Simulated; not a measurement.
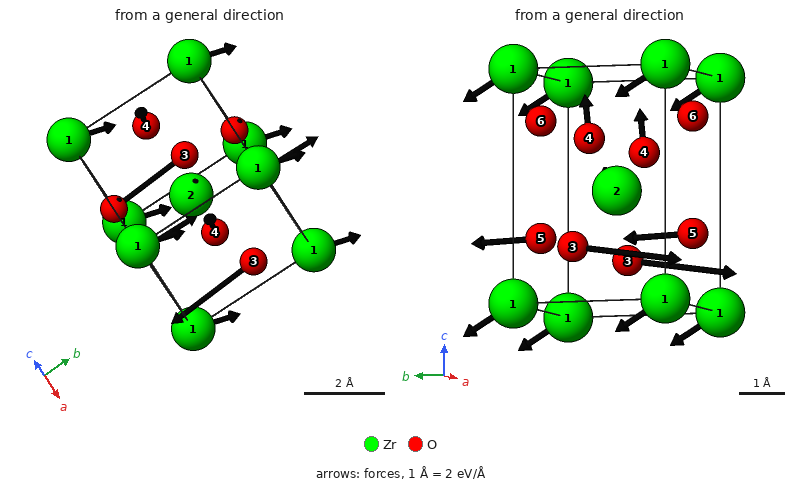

An orthographic spheres-only view of the structure, from two general directions. Lines trace the edges of the simulation cell. The arrows are the computed forces on the atoms.

System: ZrO₂. Run with DFT PBE, scalar-relativistic, plane waves, PAW and these settings: wavefunction cutoff 420 eV, the zone sampled with 6×6×4 points, Gaussian smearing of 0.05 eV, no spin polarisation.

Q: Do the forces show a relaxed structure?

A: No. The atoms still feel forces of up to about 4.6 eV/Å, far above a usual threshold of 0.01 to 0.03 eV/Å.

Q: Which atom is furthest from force balance?

A: O3, about 4.6 eV/Å.

The structure comes from a structure as deposited in the Crystallography Open Database. The cell was then strained or its atoms displaced on purpose. The program was used for an electronic-structure calculation on it.

Time and hardware: the PBE single point behind this (6 atoms in its input) needed 9.4 s of wall time on one thread of Arm Neoverse V1, with a peak memory of 0.34 GiB. The host was shared with other jobs. The program was a development build.
